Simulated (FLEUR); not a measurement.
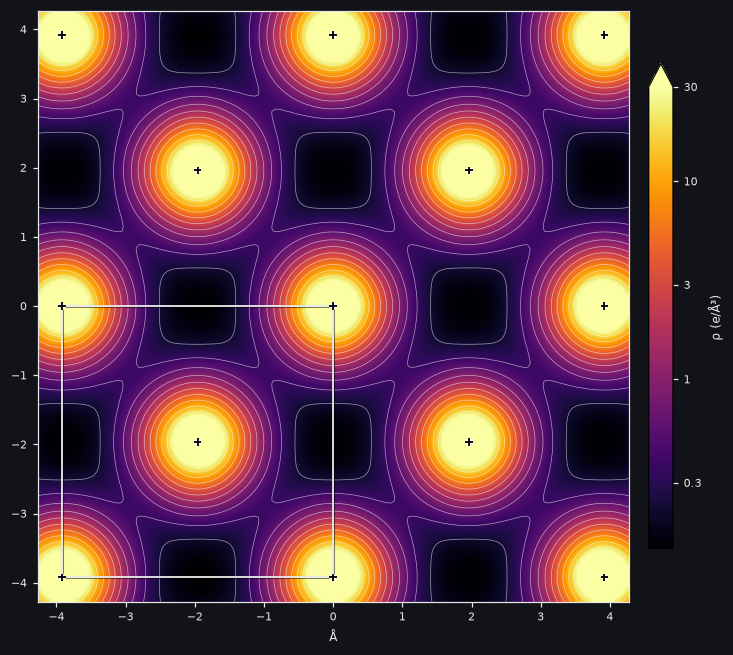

The electron density on a plane through atoms (crosses mark nuclei in the plane).

These are results of Kohn-Sham DFT of a periodic cell, PBEsol, all-electron (FLEUR MaX-R8.1 (later development tree)), not measurements.

Candidates:
A. Pt, a = 3.92 Å, b = 3.92 Å, c = 3.92 Å, α = 90.00°, β = 90.00°, γ = 90.00°. Space group Fm-3m.
B. TaN, a = 5.09 Å, b = 2.94 Å, c = 2.88 Å, α = 90.00°, β = 91.15°, γ = 90.00°. Space group Cm; changed on purpose from its base cell (strain component 4 = 0.02).
C. SnO, a = 3.81 Å, b = 3.81 Å, c = 4.89 Å, α = 90.00°, β = 90.00°, γ = 90.00°. Space group P4/nmm; a cell that goes back to a database of computed crystals (as listed there, or changed since), not necessarily the ambient phase.

Which candidate gave the map?

Candidate A: Pt on the (010) plane of the conventional cell, which holds Pt. Pt–Pt (2.77 Å): ρ at the midpoint is about 0.38 e/Å³.

Wall time of the runs: PBEsol band structure (4 atoms), 3.3 min; PBEsol single point (2 runs), 25 s to 6.3 min each. They ran on one thread of Arm Neoverse V1 or Arm Neoverse V2. Each time covers all that its run computed. The hosts were shared with other jobs, which can slow a run.
